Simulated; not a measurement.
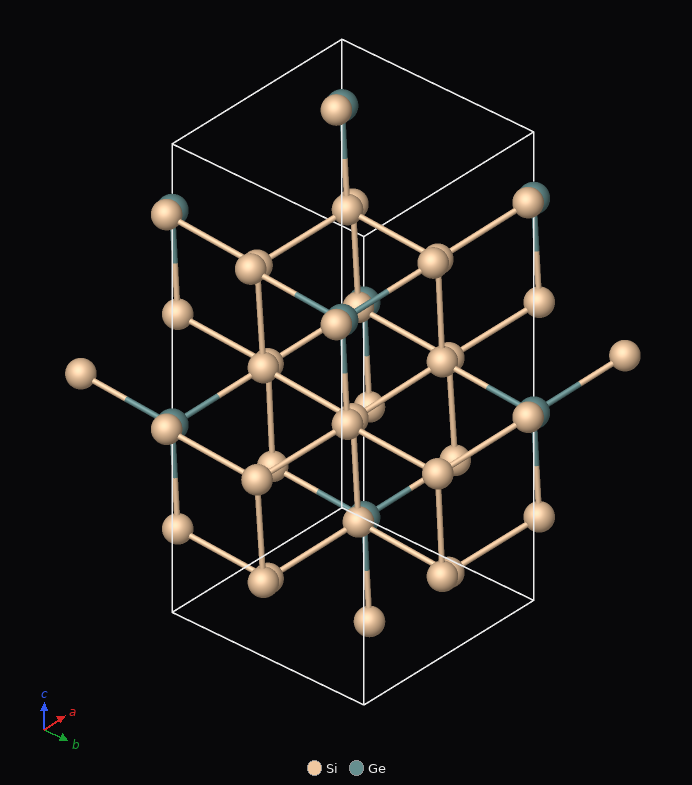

A ball-and-stick rendering, viewed from a general direction. The simulation cell is outlined; an atom on or near a face, edge or corner is repeated at each equivalent position. A few atoms beyond the faces are included.

The input:
```yaml
crystal:
  lattice:
    - [0.0, -5.4679684317, 0.0]
    - [0.0, 0.0, -5.4679684317]
    - [11.9359368634, 0.0, 0.0]
  atoms:
    - { symbol: Si, position: [0.7475692418, 0.7475692418, 0.0578275345] }
    - { symbol: Si, position: [0.7475692418, 0.7475692418, 0.5159372325] }
    - { symbol: Si, position: [0.5, 0.5, 0.8584059521] }
    - { symbol: Si, position: [0.5, 0.5, 0.4002962541] }
    - { symbol: Si, position: [0.5, 0.0, 0.1712414051] }
    - { symbol: Si, position: [0.5, 0.0, 0.6293511031] }
    - { symbol: Si, position: [0.0, 0.5, 0.1712414051] }
    - { symbol: Si, position: [0.0, 0.5, 0.6293511031] }
    - { symbol: Si, position: [0.7475692418, 0.2524307582, 0.2846552757] }
    - { symbol: Si, position: [0.7475692418, 0.2524307582, 0.7427649737] }
    - { symbol: Si, position: [0.2524307582, 0.7475692418, 0.2846552757] }
    - { symbol: Si, position: [0.2524307582, 0.7475692418, 0.7427649737] }
    - { symbol: Si, position: [0.2524307582, 0.2524307582, 0.0578275345] }
    - { symbol: Si, position: [0.2524307582, 0.2524307582, 0.5159372325] }
    - { symbol: Ge, position: [0.0, 0.0, 0.8584059521] }
    - { symbol: Ge, position: [0.0, 0.0, 0.4002962541] }
basis:
  ecutwfc: 500
kpoints:
  mp_grid: { grid: [6, 6, 3] }
hamiltonian:
  xc: r2scan
scf:
  occupations: { method: gaussian, width: 0.05 }
output:
  forces: true
  stress: true
  eigenvalues: true
  write_density: true
  write_potential: true
  elf: true
  volumetric_format: npy
```
Run as:
```sh
dft run input.yaml --threads 2 --pin off --max-ram 5120MiB --backend cpu --events-out ev --progress --plain --runs-dir out
```

The calculation used DFT r2SCAN, scalar-relativistic, plane waves, PAW, with E_cut = 500 eV, Brillouin-zone sampling on a 6×6×3 mesh, Gaussian smearing of 0.05 eV, no spin polarisation.

What is the band gap, if any?

Answer. No gap: in this calculation bands cross the Fermi level.

Which way would the volume go on relaxing?

Answer. The computed pressure is -3.2 GPa (stretched: it would shrink). The stress isn't hydrostatic: its largest component is 5.9 GPa in size.

The cell started as a structure listed in the Materials Project. The crystal was then opened or pressed together across a cut. The program was used for an electronic-structure calculation on it.

At this level of theory the run's own cell isn't at rest (forces up to 1.9 eV/Å), so its distances can differ from those at equilibrium, the more so the softer the solid.

Time and hardware: the r2SCAN single point behind this (16 atoms in its input) took 32 s (wall time) on 2 threads of Intel Xeon 6975P-C (Granite Rapids), with a peak memory of 1.4 GiB. The host was shared with other jobs. The program was a development build.
